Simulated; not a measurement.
System: CO on a slab of content GaN.

The given structure:
```
CELL_PARAMETERS angstrom
3.18260 0.00000 0.00000
0.00000 5.18540 0.00000
0.00000 0.00000 23.43110
ATOMIC_POSITIONS crystal
Ga 0.00000 0.00081 0.36277
N 0.00000 0.62419 0.36277
Ga 0.50000 0.50081 0.40198
N 0.50000 0.12419 0.40198
Ga 0.50000 0.00081 0.48040
N 0.50000 0.62419 0.48040
Ga 0.00000 0.49848 0.51719
N 0.00000 0.12318 0.51830
Ga 0.00000 0.00415 0.60119
N 0.00000 0.62915 0.59857
Ga 0.50000 0.46973 0.62469
N 0.50000 0.12354 0.63527
```

One of the inputs:
```
crystal:
  lattice:
    - [3.1825784895, 0.0, 0.0]
    - [0.0, 5.1854260771, 0.0]
    - [0.0, 0.0, 26.5811189168]
  atoms:
    - { symbol: Ga, position: [0.0, 0.000805893, 0.3197758539] }
    - { symbol: "N", position: [0.0, 0.624194107, 0.3197758539] }
    - { symbol: Ga, position: [0.5, 0.500805893, 0.3543391572] }
    - { symbol: "N", position: [0.5, 0.124194107, 0.3543391572] }
    - { symbol: Ga, position: [0.5, 0.000805893, 0.4234657637] }
    - { symbol: "N", position: [0.5, 0.624194107, 0.4234657637] }
    - { symbol: Ga, position: [0.0, 0.4984750074, 0.4559036812] }
    - { symbol: "N", position: [0.0, 0.1231761895, 0.4568776148] }
    - { symbol: Ga, position: [0.0, 0.0041526098, 0.5299466589] }
    - { symbol: "N", position: [0.0, 0.6291486225, 0.5276320911] }
    - { symbol: Ga, position: [0.5, 0.4697273512, 0.5506572354] }
    - { symbol: "N", position: [0.5, 0.1235442761, 0.5599901978] }
    - { symbol: C, position: [0.5, 0.1235442761, 0.6171736446] }
    - { symbol: O, position: [0.5, 0.1235442761, 0.6604374367] }
basis:
  ecutwfc: 420
kpoints:
  mp_grid: { grid: [8, 5, 1] }
hamiltonian:
  xc: pbesol
scf:
  occupations: { method: gaussian, width: 0.05 }
output:
  forces: true
  eigenvalues: true
  write_density: true
  write_potential: true
  elf: true
  volumetric_format: npy
relax:
  adjacent_minimum: "off"
  f_tol: 0.03
  max_steps: 70
  constraints: [{ sites: [0, 1, 2, 3, 4, 5] }]
efield:
  axis: 3
  dipole_correction: true
  ramp_width: 0.04
```

Command:
```bash
dft run input.yaml --threads 2 --pin off --max-ram 5120MiB --backend cpu --events-out ev --progress --plain --runs-dir out
```

Calculation: adsorption at several starting sites on a slab cut from the named crystal, one adsorbate a surface cell, the lower planes held, the adsorption energy counts from the clean slab and the free, spin-polarised adsorbate, negative where bound, plane waves with PAW datasets, Γ-centred k mesh. Level: PBEsol, no spin polarisation.

crystal formula GaN; crystal space group number 186; Miller index h 1; Miller index k 0; Miller index l 0; top plane GaN; bottom plane GaN; planes 6; surface cell (1, 1); slab thickness as cut 6.43 Å; vacuum 17 Å; surface area 16.5 Å²; wave cutoff 420 eV; k mesh 8×5×1; occupations Gaussian; smearing width 0.05 eV; boundary dipole corrected; adsorbate CO.

Sites are named by a rule of distances and placed in fractions of the cell vectors a and b; the slab's top layers relax too; key: 1 = top site at (0.50, 0.12); 2 = hollow site at (0.33, 0.74).

Describe the result: the adsorption energy of each starting site.

The adsorbate slid sideways from no. 1 (by 0.6 Å) and no. 2 (by 1.1 Å). Among these starts the lowest is no. 2, at −0.863 eV; no. 1 is 0.028 eV higher. The height over highest slab atom, in Å, is 1.000 for no. 1 and 1.022 for no. 2. The lateral move, in Å, is 0.56 for no. 1 and 1.15 for no. 2. The dipole change, in e Å, is −0.231 for no. 1 and −0.209 for no. 2.

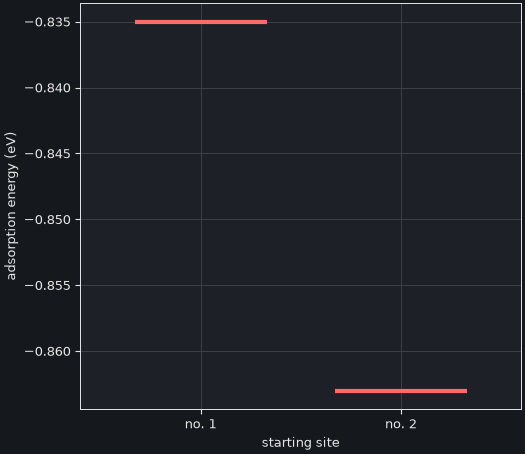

Caveats: a crossing between the sampled k points may be missed; odd k mesh can miss points on the zone edge; xc potential rough in thin density.

Cost: 3 timed runs behind this (PBEsol relaxation; inputs of 12 to 14 atoms) took 2.7 to 4.2 min of wall time each, on 2 threads of AMD EPYC 9R45 (Zen 5) or Arm Neoverse V1. The hosts were shared, so the times are rough. The program was a development build.
